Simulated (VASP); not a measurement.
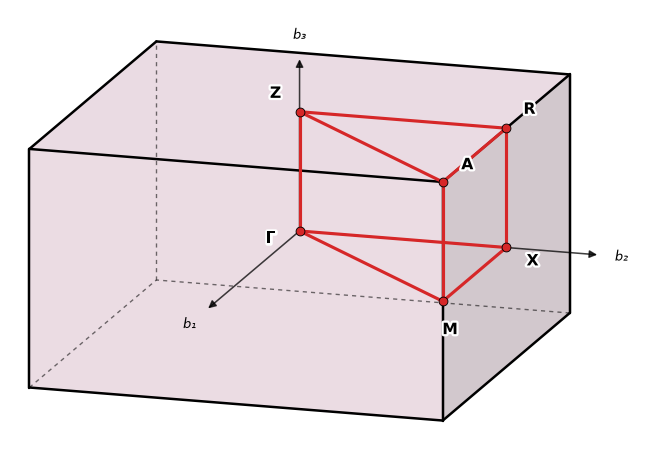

Crystal: PtS, a cell listed in the Materials Project, as set up for an electronic-structure calculation. The first Brillouin zone and its special points. Symmetry computed with spglib at a tolerance of 0.002 Å; standard conventional cell.

Space group P4_2/mmc, No. 131; a = 3.494 Å, b = 3.494 Å, c = 6.116 Å, α = 90.00°, β = 90.00°, γ = 90.00°.

Labels and path follow the convention of Hinuma et al. (2017), as computed by seekpath; the arrows show the directions of the reciprocal primitive vectors b₁, b₂, b₃, in which coordinates are given; lengths include the factor 2π.

List the special points with their coordinates and distances from Γ.

```json
{"point": "Γ", "k₁": "0", "k₂": "0", "k₃": "0", "length of k (1/Å)": "0.000"}
{"point": "Z", "k₁": "0", "k₂": "0", "k₃": "1/2", "length of k (1/Å)": "0.514"}
{"point": "M", "k₁": "1/2", "k₂": "1/2", "k₃": "0", "length of k (1/Å)": "1.271"}
{"point": "A", "k₁": "1/2", "k₂": "1/2", "k₃": "1/2", "length of k (1/Å)": "1.371"}
{"point": "R", "k₁": "0", "k₂": "1/2", "k₃": "1/2", "length of k (1/Å)": "1.035"}
{"point": "X", "k₁": "0", "k₂": "1/2", "k₃": "0", "length of k (1/Å)": "0.899"}
```

What is the zone's volume?

(2π)³ over the primitive cell's volume of 74.69 Å³: 3.32 Å⁻³.

The PBE single point behind this (4 atoms in its input) took 56 s of wall time on one MPI rank of Intel Xeon Platinum 8488C (Sapphire Rapids). Command: `mpirun -np 1 vasp_std > vasp.out`. The host was shared with other jobs.
